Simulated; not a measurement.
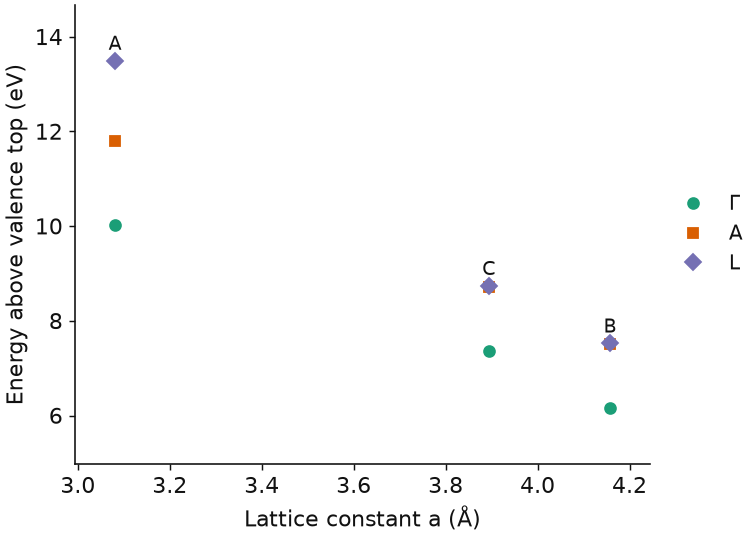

Lowest conduction level at each named k point, counted from the valence-band top at Γ, for three wurtzite crystals against the lattice constant, each in a cell relaxed with r2SCAN. All by the program with HSE06, without spin-orbit coupling, no moments; potentials: built-in PAW set.

Q: Which letter is which compound? They are LiCl, LiF and LiBr.

A: A is LiF; B is LiBr; C is LiCl.

Q: How does the value at Γ change from F to Br?

A: LiF 10.03, LiCl 7.35 and LiBr 6.15 eV: it falls at each step to the heavier element.

Q: With the valence top at Γ, which of these have their lowest conduction level there too?

A: LiF, LiCl and LiBr (direct among these points).

| compound | a (Å) | k mesh | Γ (eV) | A (eV) | L (eV) |
| --- | --- | --- | --- | --- | --- |
| LiF | 3.081 | 6×6×4 | 10.03 | 11.80 | 13.50 |
| LiCl | 3.894 | 6×6×4 | 7.35 | 8.72 | 8.74 |
| LiBr | 4.158 | 6×6×4 | 6.15 | 7.50 | 7.53 |

The PAW data sets were made with another functional. The usual form of LiF is rocksalt. The usual form of LiCl is rocksalt. LiBr: spin-orbit coupling is left out, which matters for Br. The usual form of LiBr is rocksalt.

Time and hardware: 3 timed runs behind this (HSE06 single point; inputs of 4 atoms) took 99 s to 8.6 min of wall time each, on 2 to 4 threads of AMD EPYC (Zen 3), where recorded. Some hosts were shared, so the times are rough. The program was a development build.
